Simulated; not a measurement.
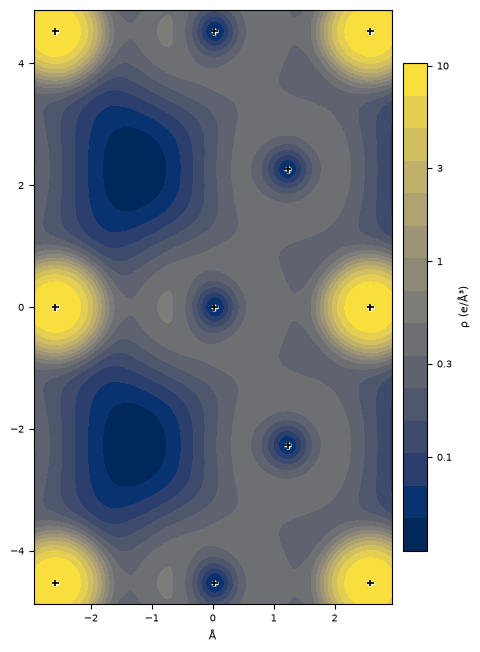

The valence electron density on a plane through atoms (crosses mark nuclei in the plane).

Theory: DFT PBE, scalar-relativistic, plane waves, PAW.

Candidates:
A. Bi$_{2}$Te, a = 8.35 Å, b = 8.35 Å, c = 6.22 Å, α = 90.00°, β = 90.00°, γ = 90.00°. Space group I4₁/amd; a structure taken from a database or generated by program, which may or may not match a known phase.
B. TiSi$_{2}$, a = 3.20 Å, b = 3.20 Å, c = 5.17 Å, α = 90.00°, β = 90.00°, γ = 90.00°. Space group P4mm; a structure taken from a database or generated by program, which may or may not match a known phase; computed without spin polarisation.
C. AlGa$_{3}$O$_{6}$, a = 12.37 Å, b = 3.05 Å, c = 5.82 Å, α = 90.00°, β = 103.52°, γ = 90.00°. Space group Cm; a structure taken from a database or generated by program, which may or may not match a known phase.

Question: Which candidate gave the map?

Answer: Candidate B: TiSi$_{2}$ on the (110) plane of the conventional cell, which holds Ti and Si. Ti–Si (2.56 Å): ρ at the midpoint is about 0.34 e/Å³. Si–Si (2.57 Å): ρ is about 0.37 e/Å³ halfway.

Wall time of the runs: PBE single point (10 atoms), 57 s on 4 threads; PBE cell relaxation (2 runs, 3 to 6 atoms), 82 s to 10 min each on one thread. They ran on various Arm Neoverse and Intel Xeon processors. Each time covers all that its run computed. The hosts were shared, so the times are rough. The program was a development build.
